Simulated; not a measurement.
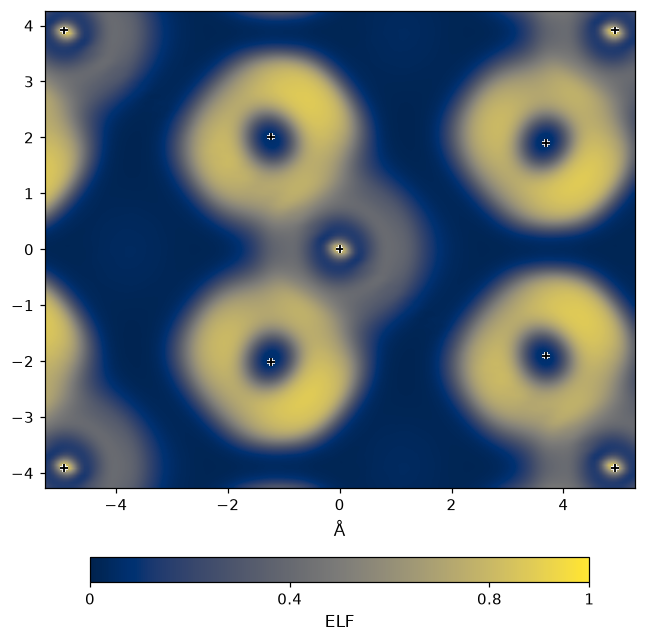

The ELF on a plane through atoms (crosses mark nuclei in the plane).

Level of theory: DFT LDA, scalar-relativistic, plane waves, PAW.

Candidates:
A. GeSe$_{2}$, a = 5.54 Å, b = 5.54 Å, c = 9.85 Å, α = 90.00°, β = 90.00°, γ = 90.00°. Space group I-42d; a cell that goes back to a database of computed crystals (as listed there, or changed since), not necessarily the ambient phase; PAW files of the earlier set (soft_1).
B. LiGe$_{4}$Se$_{8}$ (cell charge +1, with a compensating background) (cell with a defect), a = 6.29 Å, b = 6.29 Å, c = 7.83 Å, α = 90.00°, β = 90.00°, γ = 103.03°. PAW files of the earlier set (soft_1).

Which candidate gave the map?

Answer. Candidate A: GeSe$_{2}$ on the (11̄0) plane of the conventional cell, which holds Ge and Se. Ge–Se (2.36 Å): the ELF is about 0.75 at the midpoint.

Wall-clock times: LDA cell relaxation (6 atoms), 27 s; LDA relaxation (13 atoms), 5.4 min. They ran on 4 threads of AMD EPYC 7R43 (Zen 3). The times give a sense of scale, and aren't a controlled comparison. The hosts were shared with other jobs. The program was a development build.
